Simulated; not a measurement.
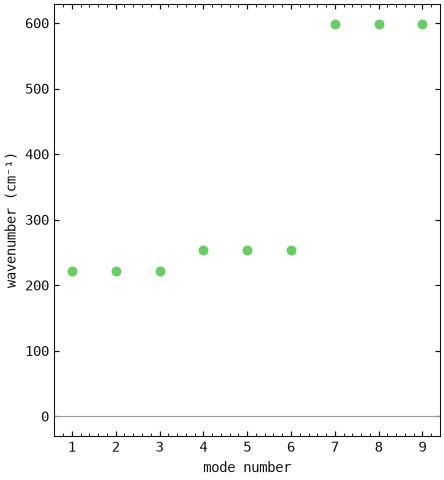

The plot gives the computed zone-centre optical phonon frequencies (the three acoustic modes are left out) for TaF₃, space group Pm-3m (No. 221).

Structure:
```xyz
4
Lattice="4.0265 0.0000 0.0000 0.0000 4.0265 0.0000 0.0000 0.0000 4.0265" Properties=species:S:1:pos:R:3 pbc="T T T"
Ta    0.0000    0.0000    0.0000
F     2.0133    0.0000    0.0000
F     0.0000    2.0133    0.0000
F     0.0000    0.0000    2.0133
```

Calculation: harmonic phonon frequencies at the zone centre with atoms at rest in the given cell, without the long-range term of polar modes, the three translations left out, imaginary frequencies are negative; plane waves with PAW datasets, Γ-centred k mesh. Level: PBEsol, no spin polarisation.

wave cutoff 420 eV; k mesh 10×10×10; occupations Fermi–Dirac; smearing width 0.15 eV; pressure 5 GPa; phonon method linear response.

### Is the structure dynamically stable by these modes?

No frequency is imaginary, so the structure is stable to these displacements (zone-boundary modes weren't tested here).

### Where does the highest mode lie?

The highest mode lies at 598.5 cm⁻¹.

Caveats: metal sensitive to the k mesh.

The computed values:

```json
{"frequency (cm⁻¹)": "221.0"}
{"frequency (cm⁻¹)": "221.0"}
{"frequency (cm⁻¹)": "221.0"}
{"frequency (cm⁻¹)": "253.4"}
{"frequency (cm⁻¹)": "253.4"}
{"frequency (cm⁻¹)": "253.4"}
{"frequency (cm⁻¹)": "598.5"}
{"frequency (cm⁻¹)": "598.5"}
{"frequency (cm⁻¹)": "598.5"}
```

Cost: the PBEsol phonon run behind this needed 1.7 min of wall time on one thread of Arm Neoverse V2, with a peak memory of 1.1 GiB. Command: `dft run input.yaml --threads 1 --pin off --max-ram 3072MiB --backend cpu --events-out ev --progress --plain --runs-dir out`. The host was shared, and the program was a development build.
